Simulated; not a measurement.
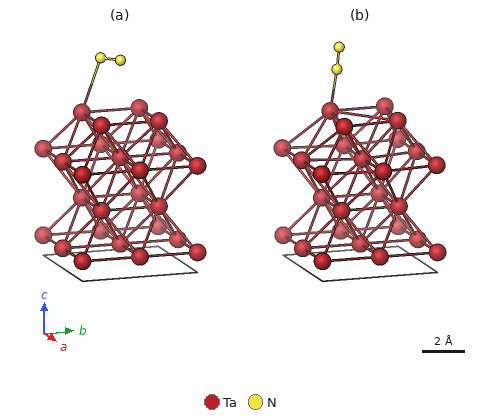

The structure of a slab of composition Ta8N (cut from the Fm-3m phase) before (left) and after (right) a constrained relaxation, at one scale.

The picture is a ball-and-stick view of the cell of the calculation, outlined in the plane, without the vacuum (origin shifted), seen slightly off an axis.

Case: 1 N2 a cell, flat, over a Ta atom of a lower plane. The slab is the (1 0 0) face of Ta with N2 on it. 8 atoms are held fixed.

These are results of DFT PBE+D3(BJ), scalar-relativistic, plane waves, PAW, not measurements. Settings: plane-wave cutoff 420 eV; k-point mesh 3 × 3 × 1; occupations gaussian; smearing width 0.1 eV; no spin polarisation; dipole correction; atoms relaxed in a fixed cell; force threshold 0.04 eV/Å; at most 100 steps.

**Summarise the run.**

After 21 accepted moves (24 points after the start) the energy has fallen by 1.252 eV per cell of the calculation. Largest force component left free by the constraints: 0.99 eV/Å at the start, 0.038 eV/Å at the end. The line search rejected the trial steps at points 9, 21, 23 of the run, counted from 0. The atom that moves furthest is an N atom (1.28 Å at 66° to the normal (+c side)). Largest moves by element: N 1.28 Å, Ta 0.52 Å. The lattice vectors keep their values. Some distances before and after: N–Ta 2.990 → 2.141 Å, Ta–Ta 4.182 → 3.460 Å, Ta–Ta 4.182 → 3.562 Å, Ta–Ta 2.912 → 3.477 Å. Bond angles that change, for instance: Ta–N–N 109.3° → 177.0°. Cost: 4 min on 4 threads of Intel(R) Xeon(R) 6975P-C (Granite Rapids) (shared host), peak memory 2.4 GiB.

Limits of the set-up: the periodic images lie only 5.9 Å apart, so the values are limited by the cell's size.
